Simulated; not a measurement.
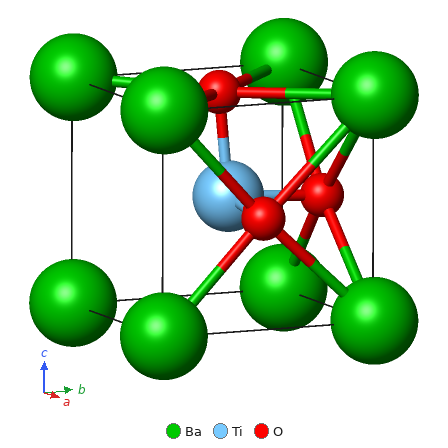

System: BaTiO₃, space group R3m (No. 160). The picture shows the cell.

The given structure:
```
CELL_PARAMETERS angstrom
2.86307 1.65299 2.35630
-2.86307 1.65299 2.35630
0.00000 -3.30599 2.35630
ATOMIC_POSITIONS crystal
Ba 0.00495 0.00495 0.00495
Ti 0.51919 0.51919 0.51919
O 0.48839 0.48839 0.97777
O 0.48839 0.97777 0.48839
O 0.97777 0.48839 0.48839
```

How it was computed, with an electronic-structure code: all atoms of one element of a crystal moved along a line, all else fixed, by plane-wave density functional theory with PAW datasets, free energies less that of the undisturbed cell; scalar-relativistic. Level: PBE, no spin polarisation.

wave cutoff 420 eV; k mesh 6×6×6; occupations Gaussian; smearing width 0.05 eV; k shift (0, 0, 0) (mesh steps); start relaxed; moved element Ba; direction (0, 0, −1) (Cartesian unit vector).

What does the calculation give for the energy change against displacement? The displacement takes the values −0.200, −0.150, −0.100, −0.050, 0.000, 0.050, 0.100, 0.150, 0.175, 0.200 Å.

The energy rises on both sides of the starting structure, which is therefore the lowest of these points. The energy change is 0.1113 eV/cell at displacement −0.200 Å and 0.0997 eV/cell at 0.200 Å; the lowest computed point is at displacement 0.000 Å (0.0000 eV/cell). The harmonic force constant k (E = k x²/2 near the start) is 5.07 eV/Å².

| displacement (Å) | energy change (eV/cell) |
| --- | --- |
| −0.200 | 0.1113 |
| −0.150 | 0.0608 |
| −0.100 | 0.0263 |
| −0.050 | 0.0064 |
| 0.000 | 0.0000 |
| 0.050 | 0.0063 |
| 0.100 | 0.0249 |
| 0.150 | 0.0558 |
| 0.175 | 0.0761 |
| 0.200 | 0.0997 |

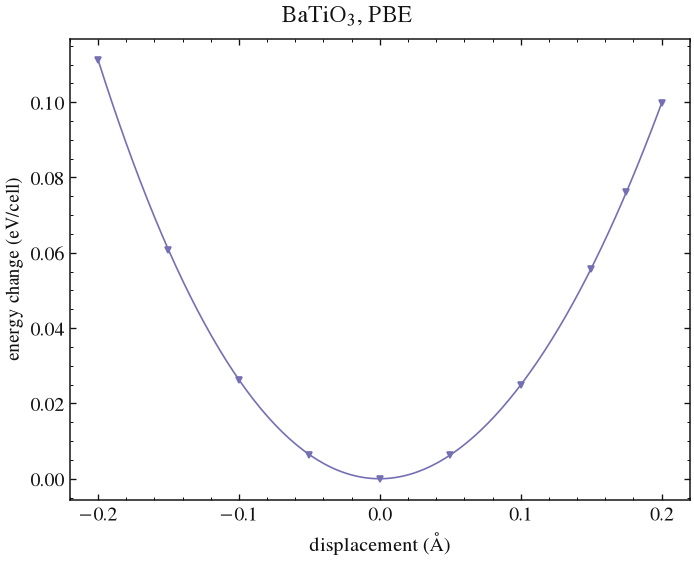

Timing: 10 of the runs behind this (PBE single point; inputs of 5 atoms) took 4.8 to 6.5 s of wall time each (median 4.9 s), on one thread of Arm Neoverse V2. Launch command: `dft run input.yaml --threads 1 --pin off --max-ram 2560MiB --backend cpu --events-out ev --progress --plain --runs-dir out`. The hosts were shared with other jobs. The program was a development build.
